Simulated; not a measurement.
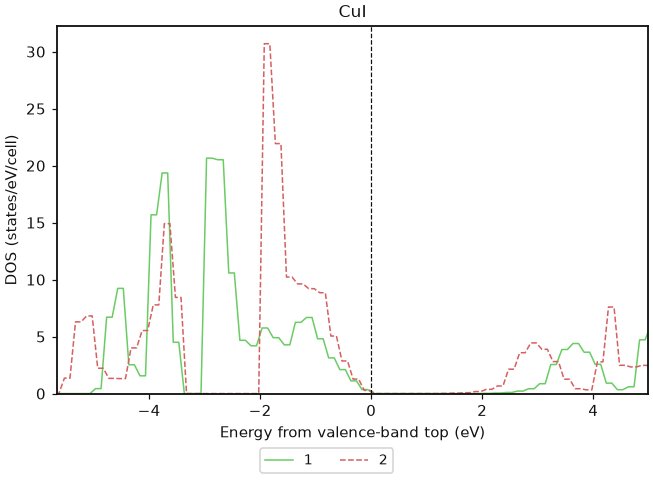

Total densities of states of wurtzite CuI, space group P6_3mc, 4 atoms in the cell (a = 4.310 Å, c = 7.090 Å (hexagonal axes)), by two methods on the same cell. Each is counted from its own valence-band top.

Which curve is which? The methods: PBEsol+U (4 eV), PBEsol.

Answer. 1 is PBEsol+U (4 eV); 2 is PBEsol. PBEsol+U (4 eV) gives a gap of 1.72 eV and PBEsol gives a gap of 0.99 eV.

Settings. PBEsol+U (4 eV): Cu d U = 4 eV, all-electron LAPW, no spin polarisation, no spin-orbit coupling, 7×7×4 k mesh in the self-consistent step, Fermi-Dirac smearing of 0.05 eV. PBEsol: all-electron LAPW, no spin polarisation, no spin-orbit coupling, 7×7×4 k mesh in the self-consistent step, Fermi-Dirac smearing of 0.05 eV.

Gaps are the smallest over all k points computed. Spin-orbit coupling is left out, which matters for I. The usual form of CuI is zincblende. LDA, GGA and most meta-GGA functionals understate gaps. U is the effective U less J, on atomic orbitals that reach past the spheres.

Of two timed runs behind this (inputs of 4 atoms), the shorter needed 46 s of wall time and the longer 48 s, on 2 threads of Arm Neoverse V1. Launch command: `dft run input.yaml --threads 2 --pin off --max-ram 8192MiB --backend cpu --events-out ev --progress --plain --runs-dir out`. The hosts were shared with other jobs. The program was a development build.
